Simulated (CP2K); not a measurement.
# ScAl: 6 runs along one coordinate

System: ScAl (Pm-3m, 2 atoms in the cell).
Method: Kohn-Sham DFT of a periodic cell, PBE, GTH-PBE with UZH-TZVP basis, no spin polarisation (CP2K 2026.2).

The 6 runs differ only in the geometry, by an even scaling of the cell at fixed fractional positions. The structure derives from a Materials Project entry.

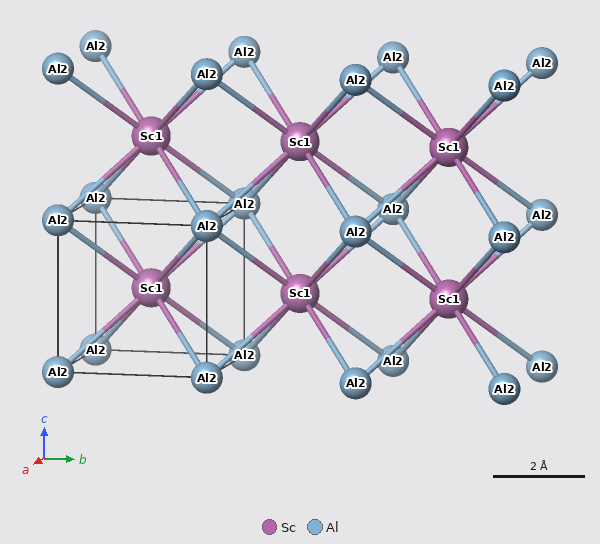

Figure 1. The structure of run 4 (ball-and-stick view of the cell of the calculation, repeated 1 × 3 × 2, seen slightly off an axis; atoms are numbered from 1 in the order of the input).

**Input of run 4**
```
&GLOBAL
  PROJECT scal_eos
  RUN_TYPE ENERGY_FORCE
  PRINT_LEVEL LOW
&END GLOBAL
&FORCE_EVAL
  METHOD QS
  STRESS_TENSOR ANALYTICAL
  &DFT
    BASIS_SET_FILE_NAME BASIS_MOLOPT_UZH
    POTENTIAL_FILE_NAME POTENTIAL_UZH
    WFN_RESTART_FILE_NAME previous-RESTART.kp
    &MGRID
      CUTOFF 450
      REL_CUTOFF 60
      NGRIDS 4
    &END MGRID
    &QS
      METHOD GPW
      EPS_DEFAULT 1.0E-10
    &END QS
    &KPOINTS
      SCHEME MONKHORST-PACK 8 8 8
      GAMMA_CENTERED T
      SYMMETRY T
      SYMMETRY_BACKEND SPGLIB
    &END KPOINTS
    &SCF
      SCF_GUESS RESTART
      EPS_SCF 1.0E-6
      MAX_SCF 100
      ADDED_MOS 13
      CHOLESKY OFF
      EPS_EIGVAL 1.0E-7
      &DIAGONALIZATION ON
        ALGORITHM STANDARD
      &END DIAGONALIZATION
      &MIXING ON
        METHOD BROYDEN_MIXING
        ALPHA 0.4
        BETA 1.5
        NBUFFER 8
      &END MIXING
      &SMEAR ON
        METHOD FERMI_DIRAC
        ELECTRONIC_TEMPERATURE [K] 580.226
      &END SMEAR
    &END SCF
    &XC
      &XC_FUNCTIONAL
        &GGA_X_PBE
        &END GGA_X_PBE
        &GGA_C_PBE
        &END GGA_C_PBE
      &END XC_FUNCTIONAL
    &END XC
    &PRINT
      &KPOINTS ON
      &END KPOINTS
      &MULLIKEN ON
      &END MULLIKEN
      &MO ON
        ENERGIES T
        OCCUPATION_NUMBERS T
        &EACH
          QS_SCF 0
        &END EACH
        ADD_LAST NUMERIC
      &END MO
    &END PRINT
  &END DFT
  &SUBSYS
    &CELL
      A 3.3926698123 0.0000000000 0.0000000000
      B 0.0000000000 3.3926698123 0.0000000000
      C 0.0000000000 0.0000000000 3.3926698123
      PERIODIC XYZ
    &END CELL
    &COORD
      Sc  1.6963349061 1.6963349061 1.6963349061
      Al  0.0000000000 0.0000000000 0.0000000000
    &END COORD
    &KIND Sc
      BASIS_SET TZVP-MOLOPT-PBE-GTH-q11
      POTENTIAL GTH-PBE-q11
    &END KIND
    &KIND Al
      BASIS_SET TZVP-MOLOPT-PBE-GTH-q3
      POTENTIAL GTH-PBE-q3
    &END KIND
    &PRINT
      &ATOMIC_COORDINATES ON
      &END ATOMIC_COORDINATES
      &CELL ON
      &END CELL
    &END PRINT
  &END SUBSYS
  &PRINT
    &FORCES ON
    &END FORCES
    &STRESS_TENSOR ON
    &END STRESS_TENSOR
  &END PRINT
&END FORCE_EVAL
```

Command:
```bash
OMP_NUM_THREADS=1 cp2k.psmp -i scal_eos.inp -o scal_eos.out
```

Lattice vectors (Å) and fractional positions of run 4:
```
   3.392670    0.000000    0.000000
   0.000000    3.392670    0.000000
   0.000000    0.000000    3.392670
Sc  0.500000  0.500000  0.500000
Al  0.000000  0.000000  0.000000
```

Run 5 differs from it as follows:
```diff
-      A 3.3926698123 0.0000000000 0.0000000000
-      B 0.0000000000 3.3926698123 0.0000000000
-      C 0.0000000000 0.0000000000 3.3926698123
+      A 3.4147007531 0.0000000000 0.0000000000
+      B 0.0000000000 3.4147007531 0.0000000000
+      C 0.0000000000 0.0000000000 3.4147007531
-      Sc  1.6963349061 1.6963349061 1.6963349061
+      Sc  1.7073503765 1.7073503765 1.7073503765
```

**Results, with one run withheld**

```csv
run,volume per atom (Å³),"free energy per atom, from the lowest run given (meV)",pressure (GPa)
1,17.994,21.01,5.93
2,18.377,9.30,3.91
3,18.759,2.17,2.08
4,19.525,0.00,−1.07
5,19.908,?,?
6,20.291,11.46,−3.64
```

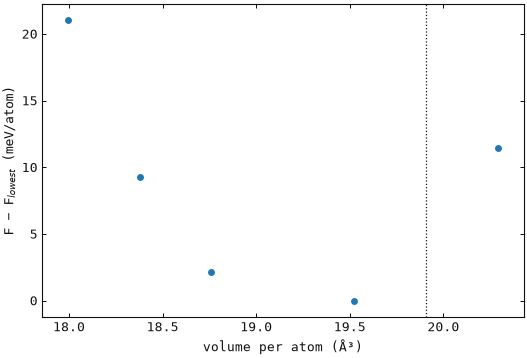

Figure 2. Free energy per atom of the runs given; the dotted line marks run 5.

Estimate the energy of run 5 from the others.

A cubic polynomial in V^(−2/3) (the Birch–Murnaghan form), fitted to the 5 runs given, misses them by at most 0.01 meV per atom. With x = V^(−2/3) − 0.14064 Å⁻², it reads F = 0.12819 + 1509.7 x + 5.361e+05 x² + 70302 x³ (meV per atom). At run 5 it gives 4.19 meV per atom, and the run itself gives 4.20. The slope of the fit gives a pressure −dF/dV of −2.42 GPa there, and the run prints −2.42 GPa. The fit has its minimum at 19.248 Å³ per atom, where V d²F/dV² gives 76.9 GPa: the bulk modulus at this level, since symmetry fixes the shape and the positions.

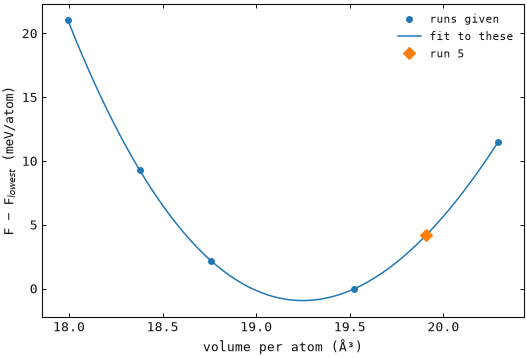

Figure 3. The fit and the withheld run.

**Some lines of the output (run 5)**
```
[...]
 CELL| Volume [angstrom^3]:                                            39.816030
 CELL_REF| Volume [angstrom^3]:                                        39.816030
                        Smear method:                                FERMI_DIRAC
  Step     Update method      Time    Convergence         Total energy    Change
  Fermi energy:                                                 0.28650079703795
  Total energy:                                               -48.74637034252592
  Total energy (extrapolated to T->0):                        -48.74618205751993
 MO| E(Fermi):            0.286501 a.u.          7.796083 eV
 MO| Band gap:            0.102738 a.u.          2.795636 eV
 MO| Band gap:            0.089426 a.u.          2.433408 eV
 MO| Band gap:            0.110288 a.u.          3.001097 eV
 MO| Band gap:            0.089465 a.u.          2.434465 eV
```

Run times: 6 timed runs behind this (PBE single point; inputs of 2 atoms) took 41 to 72 s of wall time each (median 68 s), on one thread of Arm Neoverse V1. The hosts were shared with other jobs, which can slow a run.
